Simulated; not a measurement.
Input of the run:

```
crystal:
  lattice:
    - [3.32059003, 0.0, 0.0]
    - [0.0, 3.32059003, 0.0]
    - [0.0, 0.0, 4.31978816]
  atoms:
    - { symbol: Li, position: [0.5, 0.5, 0.5] }
    - { symbol: Bi, position: [0.0, 0.0, 0.0] }
kpoints:
  mp_grid: { grid: [10, 10, 8] }
  band_path:
    path:
      - [0.0, 0.0, 0.0]
      - [0.0, 0.5, 0.0]
      - [0.5, 0.5, 0.0]
      - [0.0, 0.0, 0.0]
      - [0.0, 0.0, 0.5]
      - [0.0, 0.5, 0.5]
      - [0.5, 0.5, 0.5]
      - [0.0, 0.0, 0.5]
      - [0.0, 0.5, 0.0]
    npoints: 8
scf:
  occupations: { method: fermi_dirac, width: 0.03 }
hamiltonian:
  xc: r2scan
  pseudopotentials: { kind: all_electron, datasets: crystal }
output:
  forces: true
  stress: true
  eigenvalues: true
  efg: { contact_densities: true }
```

What will the band structure look like? The path is Γ–X–M–Γ–Z–R–A–Z–X.

A metal: 2 bands cross the Fermi level along this path. Bands cross the Fermi level on Γ–X, X–M, M–Γ, Z–R, R–A, A–Z and Z–X, and not on Γ–Z. At X the nearest levels lie 4.92 eV below and 0.48 eV above the Fermi level.

Spin-orbit coupling is left out, which matters for Bi.

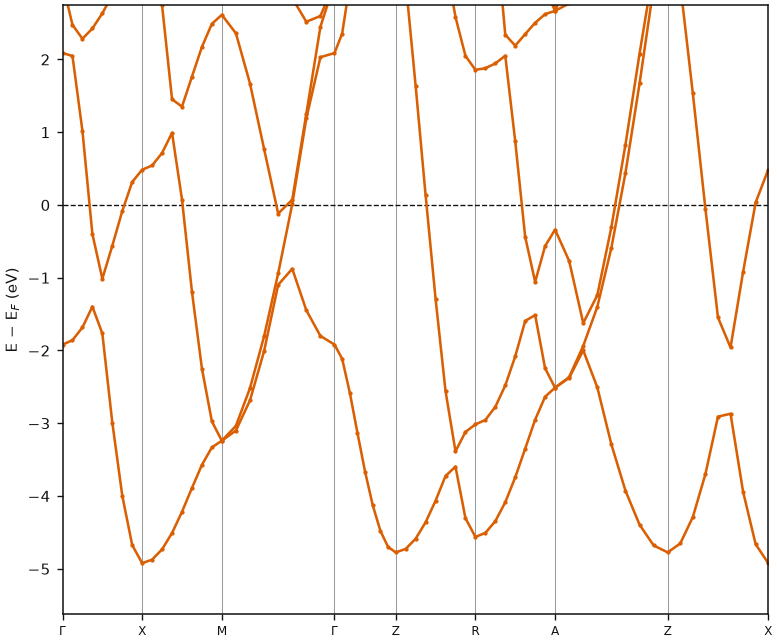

Band structure. Energies are counted from the Fermi level. The path runs straight from each named point to the next.

Simulated data, not a measurement (program: the program).

Time and hardware: the run behind this (2 atoms in its input) took 22 s (wall time) on one thread (processor not recorded). The program was a development build.
